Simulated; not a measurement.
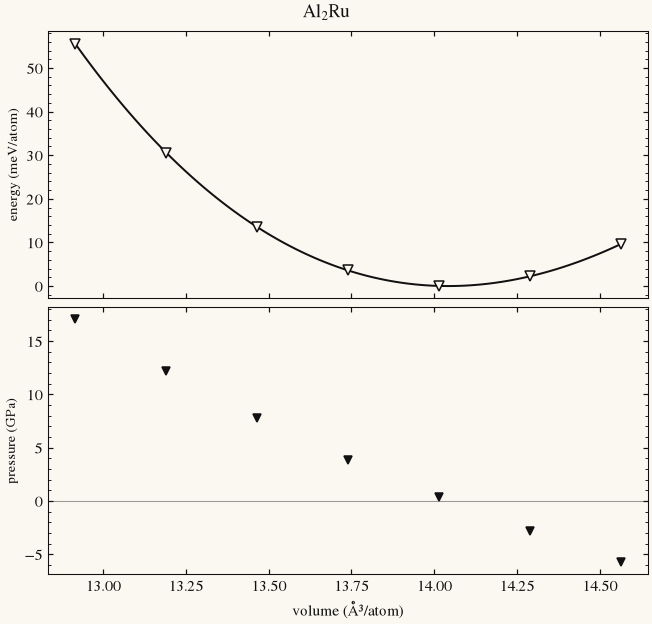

How it was computed, with an electronic-structure code: plane-wave DFT, no spin polarisation; energies at scaled volumes of the given cell, shape and fractions fixed, counted from the fit's minimum, third-order Birch-Murnaghan fit. Level: PBE.

- k mesh: 7×7×7
- occupations: Fermi–Dirac
- smearing width: 0.05 eV
- potentials: built-in PAW
- wave cutoff: 420 eV
- density cutoff: 1680 eV

Structure:
```
Ru Al
1.0
     0.00000    3.98984    4.39153
     2.35247    0.00000    4.39153
     2.35247    3.98984    0.00000
Ru Al
2 4
Direct
  0.50000 0.50000 0.50000
  0.75000 0.75000 0.75000
  0.82906 0.17094 0.82906
  0.17094 0.82906 0.17094
  0.42094 0.07906 0.42094
  0.07906 0.42094 0.07906
```

Figure. Energy and pressure against volume for Al₂Ru, space group Fddd (No. 70).

A third-order Birch–Murnaghan fit gives V0 = 14.04 Å³/atom, B0 = 170 GPa and B′ = 4.3. The energy is 55.58 meV/atom at volume 12.92 Å³/atom and 9.66 meV/atom at 14.56 Å³/atom; the lowest computed point is at volume 14.01 Å³/atom (0.03 meV/atom), in a single well. The pressure falls from 17.03 GPa at volume 12.92 Å³/atom to −5.73 GPa at 14.56 Å³/atom, and changes sign near 14.04 Å³/atom.

Caveats: the atomic fractions, and in a volume scan the shape, are frozen while scaling, which makes layered, chain and framework solids too stiff.

Timing: the PBE equation of state behind this (6 atoms in its input) needed 34 s on 2 threads of Arm Neoverse V1. The host was shared with other jobs. The program was a development build.
